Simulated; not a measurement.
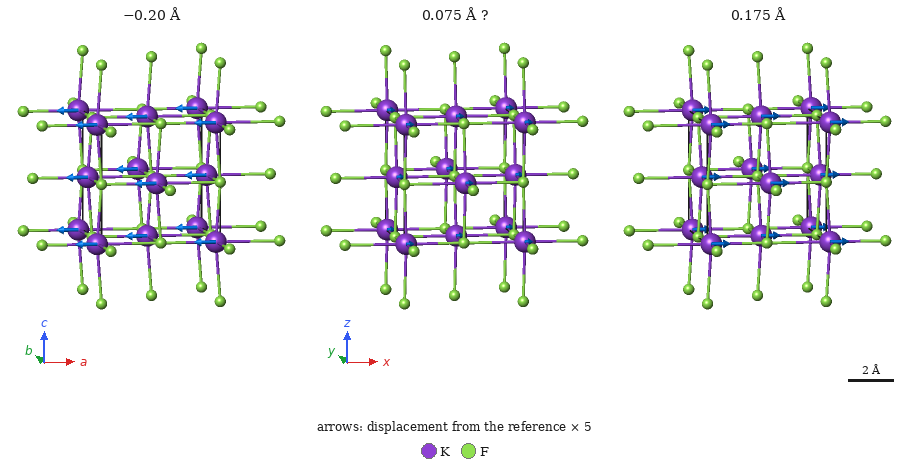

A crystal of KF (Fm-3m): the whole K sublattice is shifted rigidly, along Cartesian [1 0 0], all else fixed. Style: ball-and-stick. Shown: the conventional cell (4 times the calculation's cell), along the b axis, with a slight tilt. Blue arrows: displacements from the reference. Lengths and directions refer to the drawn axes.

Theory: DFT r2SCAN, scalar-relativistic, plane waves, PAW. (plane-wave cutoff 500 eV; k-point mesh 8 × 8 × 8; occupations gaussian; smearing width 0.05 eV; no spin polarisation). Energies (free energies at the smearing named) are counted from the cell as listed in its source, which wasn't relaxed.

| displacement (Å) | E − E(ref) (meV/cell) |
| --- | --- |
| −0.200 | 35.6 |
| −0.100 | 8.3 |
| 0.000 | 0.0 |
| 0.025 | 0.5 |
| 0.050 | 2.0 |
| 0.075 | ? |
| 0.125 | 13.2 |
| 0.150 | 19.2 |
| 0.175 | 26.7 |

Q: Estimate the missing energy from the other rows, and compare with the calculation.

A: A straight line between the two neighbours gives 5.7 meV/cell. A cubic through the four nearest rows (0.025, 0.050, 0.125, 0.150) gives, with Lagrange weights, (−0.3000)(0.5) + (1.0000)(2.0) + (0.5000)(13.2) + (−0.2000)(19.2) = 4.6 meV/cell. The calculation gives 4.6 meV/cell, so the cubic is right to the digits shown and the straight line 1.1 meV/cell too high, as the curve bends upwards here.

The whole profile:

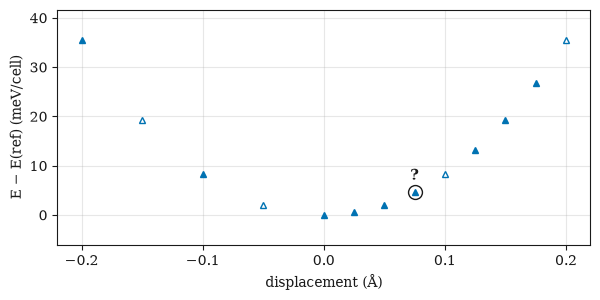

Run times: 9 of the runs behind this (r2SCAN single point; inputs of 2 atoms) took 2.5 to 8 s of wall time each (median 6.2 s), on one thread of Arm Neoverse V1. Launch command: `dft run input.yaml --threads 1 --pin off --max-ram 2560MiB --backend cpu --events-out ev --progress --plain --runs-dir out`. The hosts were shared, so the times are rough. The program was a development build.
